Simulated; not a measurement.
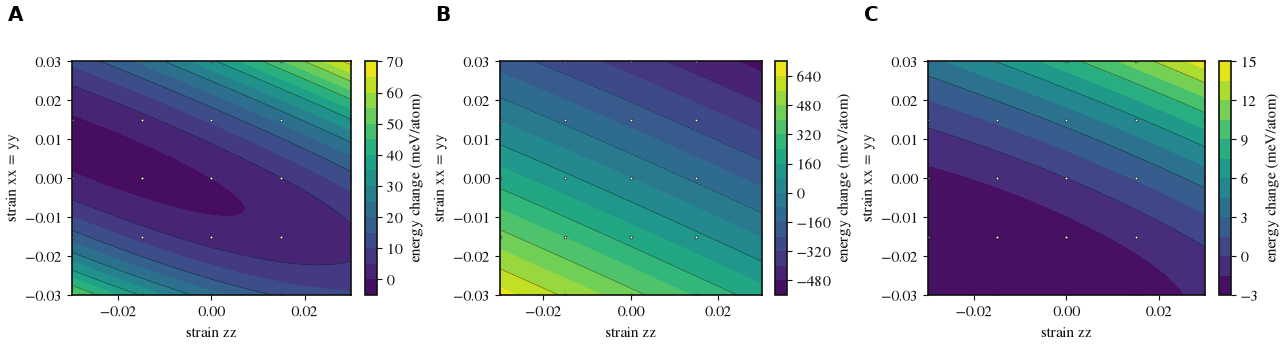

Each panel shows the map of the energy change over strain zz and strain xx = yy for one of these solids: CuAu, P4/mmm (No. 123), 14.4 Å³/atom; Li, Fm-3m (No. 225), 21.4 Å³/atom; TiB, F-43m (No. 216), 9.3 Å³/atom.

Method: biaxial strain in the xy plane and strain along z of a crystal, fractional coordinates fixed, by plane-wave density functional theory with PAW datasets, free energies less that of the undisturbed cell. Level: PBEsol, no spin polarisation.

**Which panel belongs to which solid?**

A is CuAu (energy change from −1.46 meV/atom to 67.16 meV/atom); B is TiB (energy change from −508 meV/atom to 673 meV/atom); C is Li (energy change from −2.63 meV/atom to 14.35 meV/atom).

For CuAu, limits of the calculation: reference crystal is not relaxed.

For Li, limits of the calculation: reference crystal is not relaxed.

For TiB, limits of the calculation: reference crystal is not relaxed.

Run times: 75 of the runs behind this (PBEsol single point) needed 1.7 to 17 s of wall time each (median 12 s), on one thread of Arm Neoverse V1 or Arm Neoverse V2. The hosts were shared, so the times are rough. The program was a development build.
